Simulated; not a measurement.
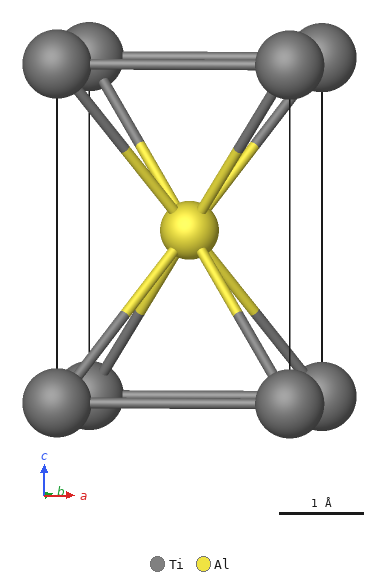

Normal modes of crystalline TiAl, space group P4/mmm (No. 123), at the zone centre. The picture is a ball-and-stick view of the cell of the calculation, seen from a free direction.

All numbers below come from DFT PBE, scalar-relativistic, plane waves, PAW.

Input
```yaml
crystal:
  lattice:
    - [2.8253914123, 0.0, 0.0]
    - [0.0, 2.8253914123, 0.0]
    - [0.0, 0.0, 4.0763368338]
  atoms:
    - { symbol: Ti, position: [0.0, 0.0, 0.0] }
    - { symbol: Al, position: [0.5, 0.5, 0.5] }
basis:
  ecutwfc: 420
kpoints:
  mp_grid: { grid: [20, 20, 14] }
hamiltonian:
  xc: pbe
scf:
  occupations: { method: fermi_dirac, width: 0.15 }
output:
  eigenvalues: true
phonons:
  method: dfpt
  eigenvectors: true
  qmesh: [4, 4, 2]
  temperatures: { t_max: 1000, t_step: 100 }
  qpath:
    path:
      - [[0.0, 0.0, 0.0], [0.0, 0.5, 0.0], [0.5, 0.5, 0.0], [0.0, 0.0, 0.0], [0.0, 0.0, 0.5], [0.0, 0.5, 0.5], [0.5, 0.5, 0.5], [0.0, 0.0, 0.5]]
      - [[0.0, 0.5, 0.0], [0.0, 0.5, 0.5]]
      - [[0.5, 0.5, 0.0], [0.5, 0.5, 0.5]]
    npoints: 8
```

Run as
```bash
dft run input.yaml --threads 1 --pin off --max-ram 2560MiB --backend cpu --events-out ev --progress --plain --runs-dir out
```

The frequencies depend somewhat on the k-mesh and the smearing.

**Which optical modes does it have, at what frequencies, and is it stable there?**

The calculation's cell holds 2 atoms, so there are 3 optical modes, in 2 levels. The optical modes span E_u + A₂u. No level is unstable.

```
level  symmetry  frequency (cm⁻¹)         activity
    1       E_u               260  infrared-active
    2       A₂u               302  infrared-active
```

In this calculation the crystal has no gap, so free carriers would screen its infrared response.

The displacement patterns (one member of each degenerate set):

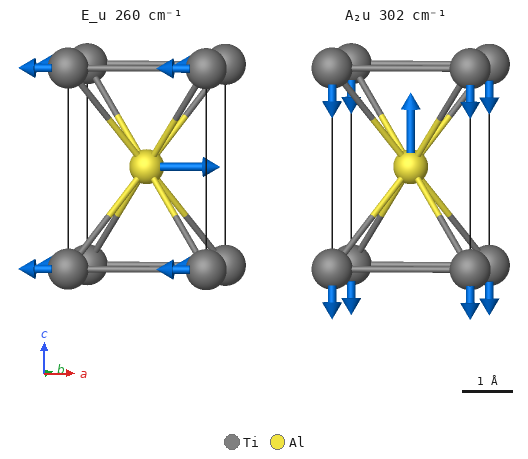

The PBE phonon run behind this needed 55 min (wall time) on one thread of Intel Xeon at 2.7 GHz, with a peak memory of 2.1 GiB. The host was shared with other jobs. The program was a development build.
